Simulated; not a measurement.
## Run report: K2Se5, single-point calculation (part 2 of 2)

K2Se5 (P2₁2₁2₁, 28 atoms in the cell); DFT, PBE, plane waves, PAW, no spin polarisation; cutoff 420 eV, 4×4×2 k-mesh, Gaussian smearing of 0.02 eV. The structure derives from a Materials Project entry. Some settings of this run were made unusual or wrong on purpose.

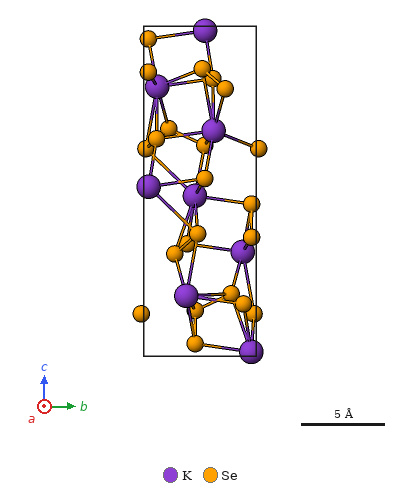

Fig. 1: The structure (ball-and-stick view of the cell of the calculation, along the a axis).

Output, continued
```
  k-point 0: bands = ["-43.6815", "-43.6815", "-43.6815", "-43.6815", "-43.6707", "-43.6707", "-43.6707", "-43.6707", "-43.5834", "-43.5834", "-43.5834", "-43.5834", "-43.5808", "-43.5808", "-43.5808", "-43.5808", "-43.5033", "-43.5033", "-43.5033", "-43.5033", "-43.4871", "-43.4871", "-43.4871", "-43.4871", "-43.4781", "-43.4781", "-43.4781", "-43.4781", "-43.4441", "-43.4441", "-43.4441", "-43.4441", "-43.4073", "-43.4073", "-43.4072", "-43.4072", "-43.4024", "-43.4024", "-43.4023", "-43.4023",
      "-43.3440", "-43.3440", "-43.3440", "-43.3440", "-43.3295", "-43.3295", "-43.3295", "-43.3295", "-43.3051", "-43.3051", "-43.3051", "-43.3051", "-43.2465", "-43.2465", "-43.2465", "-43.2465", "-43.2185", "-43.2185", "-43.2185", "-43.2185", "-42.2936", "-42.2936", "-42.2936", "-42.2936", "-42.2891", "-42.2891", "-42.2891", "-42.2891", "-42.2226", "-42.2226", "-42.2226", "-42.2226", "-42.2130", "-42.2130", "-42.2130", "-42.2130", "-42.1901", "-42.1901", "-42.1901", "-42.1901",
      "-42.1827", "-42.1827", "-42.1827", "-42.1827", "-41.9609", "-41.9609", "-41.9609", "-41.9609", "-41.9603", "-41.9603", "-41.9603", "-41.9603", "-41.9355", "-41.9355", "-41.9355", "-41.9355", "-41.9337", "-41.9337", "-41.9337", "-41.9337", "-25.2413", "-25.2413", "-25.2390", "-25.2389", "-25.2222", "-25.2222", "-25.2188", "-25.2188", "-10.3939", "-10.3836", "-10.3169", "-10.3056", "-9.2317", "-9.2278", "-9.1893", "-9.1830", "-8.7986", "-8.7888", "-8.7820", "-8.7663",
      "-8.7556", "-8.7529", "-8.7474", "-8.7471", "-8.7458", "-8.7289", "-8.7285", "-8.7281", "-8.7186", "-8.7170", "-8.7148", "-8.7125", "-8.6985", "-8.6976", "-8.6958", "-8.6916", "-8.6790", "-8.6684", "-8.6507", "-8.6313", "-7.7779", "-7.7383", "-7.6606", "-7.6273", "-6.4299", "-6.4155", "-6.3242", "-6.3036", "-6.0700", "-5.9720", "-5.9250", "-5.8253", "-0.5810", "-0.4620", "-0.3619", "-0.2702", "0.0807", "0.2004", "0.2916", "0.3588",
      "0.4166", "0.5179", "0.7347", "0.7751", "0.9660", "1.0056", "1.1013", "1.1284", "1.9244", "2.0544", "2.1070", "2.1533", "2.5045", "2.5206", "2.5982", "2.6778", "3.1228", "3.1498", "3.1771", "3.1820", "3.3590", "3.3832", "3.4749", "3.4780", "3.6757", "3.7157", "3.8527", "3.9824", "4.0599", "4.1818", "4.1980", "4.2753", "4.3818", "4.4878", "4.4902", "4.6001", "5.6461", "5.8324", "5.8791", "5.9511",
      "6.1582", "6.4008", "6.7048", "6.8498", "7.1186", "7.1197", "7.1415", "7.2695", "7.4363", "7.5226", "7.5414", "7.5886", "7.7256", "8.3764", "8.5505", "8.8432", "9.1215", "9.3772", "9.4307", "9.5568", "9.5904", "9.7837", "9.8624", "9.9307", "9.9667", "9.9952", "10.0232"]
  k-point 1: bands = ["-43.6815", "-43.6815", "-43.6815", "-43.6815", "-43.6707", "-43.6707", "-43.6707", "-43.6707", "-43.5834", "-43.5834", "-43.5834", "-43.5834", "-43.5808", "-43.5808", "-43.5808", "-43.5808", "-43.5033", "-43.5033", "-43.5033", "-43.5033", "-43.4871", "-43.4871", "-43.4871", "-43.4871", "-43.4781", "-43.4781", "-43.4781", "-43.4781", "-43.4441", "-43.4441", "-43.4441", "-43.4441", "-43.4073", "-43.4073", "-43.4072", "-43.4072", "-43.4024", "-43.4024", "-43.4023", "-43.4023",
      "-43.3440", "-43.3440", "-43.3440", "-43.3440", "-43.3295", "-43.3295", "-43.3295", "-43.3295", "-43.3051", "-43.3051", "-43.3051", "-43.3051", "-43.2465", "-43.2465", "-43.2465", "-43.2465", "-43.2185", "-43.2185", "-43.2185", "-43.2185", "-42.2936", "-42.2936", "-42.2936", "-42.2936", "-42.2891", "-42.2891", "-42.2891", "-42.2891", "-42.2226", "-42.2226", "-42.2226", "-42.2226", "-42.2130", "-42.2130", "-42.2130", "-42.2130", "-42.1901", "-42.1901", "-42.1901", "-42.1901",
      "-42.1827", "-42.1827", "-42.1827", "-42.1827", "-41.9609", "-41.9609", "-41.9609", "-41.9609", "-41.9603", "-41.9603", "-41.9603", "-41.9603", "-41.9355", "-41.9355", "-41.9355", "-41.9355", "-41.9337", "-41.9337", "-41.9337", "-41.9337", "-25.2413", "-25.2413", "-25.2390", "-25.2390", "-25.2222", "-25.2222", "-25.2188", "-25.2188", "-10.3891", "-10.3891", "-10.3109", "-10.3109", "-9.2299", "-9.2299", "-9.1861", "-9.1861", "-8.7942", "-8.7942", "-8.7753", "-8.7753",
      "-8.7541", "-8.7541", "-8.7487", "-8.7487", "-8.7346", "-8.7346", "-8.7300", "-8.7300", "-8.7164", "-8.7164", "-8.7107", "-8.7107", "-8.6969", "-8.6969", "-8.6965", "-8.6965", "-8.6773", "-8.6773", "-8.6383", "-8.6383", "-7.7610", "-7.7610", "-7.6411", "-7.6411", "-6.4235", "-6.4235", "-6.3131", "-6.3131", "-6.0360", "-6.0360", "-5.8602", "-5.8602", "-0.5355", "-0.5355", "-0.3022", "-0.3022", "0.1282", "0.1282", "0.3393", "0.3393",
      "0.4607", "0.4607", "0.7574", "0.7574", "1.0070", "1.0070", "1.0926", "1.0926", "1.9825", "1.9825", "2.1411", "2.1411", "2.5090", "2.5090", "2.6414", "2.6414", "3.1151", "3.1151", "3.2105", "3.2105", "3.3573", "3.3573", "3.4868", "3.4868", "3.6672", "3.6672", "3.9509", "3.9509", "4.0946", "4.0946", "4.2498", "4.2498", "4.4331", "4.4331", "4.5428", "4.5428", "5.7283", "5.7283", "5.9360", "5.9360",
      "6.2527", "6.2527", "6.7978", "6.7978", "7.1074", "7.1074", "7.2175", "7.2175", "7.4578", "7.4578", "7.5789", "7.5789", "7.9592", "7.9592", "8.8525", "8.8525", "9.2465", "9.2465", "9.3515", "9.3515", "9.7255", "9.7255", "9.9028", "9.9028", "10.0867", "10.0867", "10.1945"]
  k-point 2: bands = ["-43.6815", "-43.6815", "-43.6815", "-43.6815", "-43.6707", "-43.6707", "-43.6707", "-43.6707", "-43.5834", "-43.5834", "-43.5834", "-43.5834", "-43.5808", "-43.5808", "-43.5808", "-43.5808", "-43.5033", "-43.5033", "-43.5033", "-43.5033", "-43.4871", "-43.4871", "-43.4871", "-43.4871", "-43.4781", "-43.4781", "-43.4781", "-43.4781", "-43.4441", "-43.4441", "-43.4441", "-43.4441", "-43.4073", "-43.4072", "-43.4072", "-43.4072", "-43.4024", "-43.4024", "-43.4023", "-43.4023",
      "-43.3440", "-43.3440", "-43.3440", "-43.3440", "-43.3295", "-43.3295", "-43.3295", "-43.3295", "-43.3051", "-43.3051", "-43.3051", "-43.3051", "-43.2465", "-43.2465", "-43.2465", "-43.2465", "-43.2185", "-43.2185", "-43.2185", "-43.2185", "-42.2936", "-42.2936", "-42.2936", "-42.2936", "-42.2891", "-42.2891", "-42.2891", "-42.2891", "-42.2226", "-42.2226", "-42.2226", "-42.2226", "-42.2130", "-42.2130", "-42.2130", "-42.2130", "-42.1901", "-42.1901", "-42.1901", "-42.1901",
      "-42.1827", "-42.1827", "-42.1827", "-42.1827", "-41.9609", "-41.9609", "-41.9609", "-41.9609", "-41.9603", "-41.9603", "-41.9603", "-41.9603", "-41.9355", "-41.9355", "-41.9355", "-41.9355", "-41.9337", "-41.9337", "-41.9337", "-41.9337", "-25.2410", "-25.2409", "-25.2393", "-25.2393", "-25.2221", "-25.2221", "-25.2189", "-25.2189", "-10.3581", "-10.3479", "-10.3010", "-10.2901", "-9.2970", "-9.2963", "-9.2430", "-9.2418", "-8.7947", "-8.7867", "-8.7859", "-8.7820",
      "-8.7650", "-8.7544", "-8.7487", "-8.7472", "-8.7445", "-8.7354", "-8.7244", "-8.7220", "-8.7177", "-8.7137", "-8.7111", "-8.7110", "-8.7035", "-8.7025", "-8.6968", "-8.6965", "-8.6745", "-8.6613", "-8.6594", "-8.6450", "-7.7363", "-7.7102", "-7.6310", "-7.6086", "-6.4422", "-6.4377", "-6.3418", "-6.3373", "-5.9909", "-5.9312", "-5.8264", "-5.7662", "-0.5519", "-0.3835", "-0.3650", "-0.2123", "0.0754", "0.1167", "0.2662", "0.3202",
      "0.4529", "0.5280", "0.6762", "0.7909", "1.0024", "1.0082", "1.2030", "1.2475", "1.9372", "2.0386", "2.1168", "2.2338", "2.2948", "2.2996", "2.4697", "2.4857", "3.1139", "3.1266", "3.1769", "3.1845", "3.3137", "3.3225", "3.4429", "3.4643", "3.6106", "3.6299", "3.8036", "3.8838", "4.1000", "4.1669", "4.2326", "4.2633", "4.3268", "4.3783", "4.4391", "4.4465", "5.5648", "5.9484", "5.9814", "6.0302",
      "6.2433", "6.3172", "6.6389", "6.7594", "7.0440", "7.0683", "7.2522", "7.2583", "7.4091", "7.4842", "7.5062", "7.6105", "8.1164", "8.5620", "8.8876", "9.0176", "9.3534", "9.4984", "9.5262", "9.6643", "9.6847", "9.8004", "9.9489", "10.0559", "10.1467", "10.2892", "10.2963"]
  k-point 17: bands = ["-43.6815", "-43.6815", "-43.6815", "-43.6815", "-43.6707", "-43.6707", "-43.6707", "-43.6707", "-43.5834", "-43.5834", "-43.5834", "-43.5834", "-43.5808", "-43.5808", "-43.5808", "-43.5808", "-43.5033", "-43.5033", "-43.5033", "-43.5033", "-43.4871", "-43.4871", "-43.4871", "-43.4871", "-43.4781", "-43.4781", "-43.4781", "-43.4781", "-43.4441", "-43.4441", "-43.4441", "-43.4441", "-43.4072", "-43.4072", "-43.4072", "-43.4072", "-43.4024", "-43.4024", "-43.4024", "-43.4024",
      "-43.3440", "-43.3440", "-43.3440", "-43.3440", "-43.3295", "-43.3295", "-43.3295", "-43.3295", "-43.3051", "-43.3051", "-43.3051", "-43.3051", "-43.2465", "-43.2465", "-43.2465", "-43.2465", "-43.2185", "-43.2185", "-43.2185", "-43.2185", "-42.2936", "-42.2936", "-42.2936", "-42.2936", "-42.2891", "-42.2891", "-42.2891", "-42.2891", "-42.2226", "-42.2226", "-42.2226", "-42.2226", "-42.2130", "-42.2130", "-42.2130", "-42.2130", "-42.1901", "-42.1901", "-42.1901", "-42.1901",
      "-42.1827", "-42.1827", "-42.1827", "-42.1827", "-41.9609", "-41.9609", "-41.9609", "-41.9609", "-41.9603", "-41.9603", "-41.9603", "-41.9603", "-41.9355", "-41.9355", "-41.9355", "-41.9355", "-41.9337", "-41.9337", "-41.9337", "-41.9337", "-25.2401", "-25.2401", "-25.2401", "-25.2401", "-25.2205", "-25.2205", "-25.2205", "-25.2205", "-10.2341", "-10.2341", "-10.2341", "-10.2341", "-9.3806", "-9.3806", "-9.3806", "-9.3806", "-8.8109", "-8.8109", "-8.8109", "-8.8109",
      "-8.7775", "-8.7775", "-8.7775", "-8.7775", "-8.7337", "-8.7337", "-8.7337", "-8.7337", "-8.7134", "-8.7134", "-8.7134", "-8.7134", "-8.6845", "-8.6845", "-8.6845", "-8.6845", "-8.6167", "-8.6167", "-8.6167", "-8.6167", "-7.8911", "-7.8911", "-7.8911", "-7.8911", "-6.4145", "-6.4145", "-6.4145", "-6.4145", "-5.4547", "-5.4547", "-5.4547", "-5.4547", "-0.4813", "-0.4813", "-0.4813", "-0.4813", "0.2004", "0.2004", "0.2004", "0.2004",
      "0.7828", "0.7828", "0.7828", "0.7828", "1.3589", "1.3589", "1.3589", "1.3589", "1.8924", "1.8924", "1.8924", "1.8924", "2.2816", "2.2816", "2.2816", "2.2816", "2.6816", "2.6816", "2.6816", "2.6816", "3.2633", "3.2633", "3.2633", "3.2633", "3.5646", "3.5646", "3.5646", "3.5646", "4.0420", "4.0420", "4.0420", "4.0420", "4.2422", "4.2422", "4.2422", "4.2422", "6.0328", "6.0328", "6.0328", "6.0328",
      "6.5080", "6.5080", "6.5080", "6.5080", "7.0228", "7.0228", "7.0228", "7.0228", "7.9569", "7.9569", "7.9569", "7.9569", "9.2530", "9.2530", "9.2530", "9.2530", "9.6227", "9.6227", "9.6227", "9.6227", "10.0971", "10.0971", "10.0971", "10.0971", "10.4171", "10.4171", "10.4171"]
```

Outcome

```json
{"quantity": "outcome", "value": "converged"}
{"quantity": "space group (tolerance 0.01 Å)", "value": "P2₁2₁2₁ (19)"}
{"quantity": "electrons treated", "value": "392"}
{"quantity": "free energy", "value": "−121700.2237 eV"}
{"quantity": "Fermi energy", "value": "5.082 eV"}
{"quantity": "gap on the k-point mesh", "value": "0.96 eV"}
{"quantity": "pressure", "value": "0.01 GPa"}
{"quantity": "largest force (length of the vector)", "value": "0.009 eV/Å"}
{"quantity": "wall time", "value": "1.9 min (CPU time 7.3 min)"}
{"quantity": "peak memory", "value": "5 GiB"}
```

Notes

The input was spoiled on purpose: an extremely tight threshold (`scf.convergence.dr2_threshold`). The threshold was met all the same, at the cost of more iterations.

Hardware used: 4 threads of Intel Xeon 6975P-C (Granite Rapids). The host was shared with other jobs. The program was a development build.
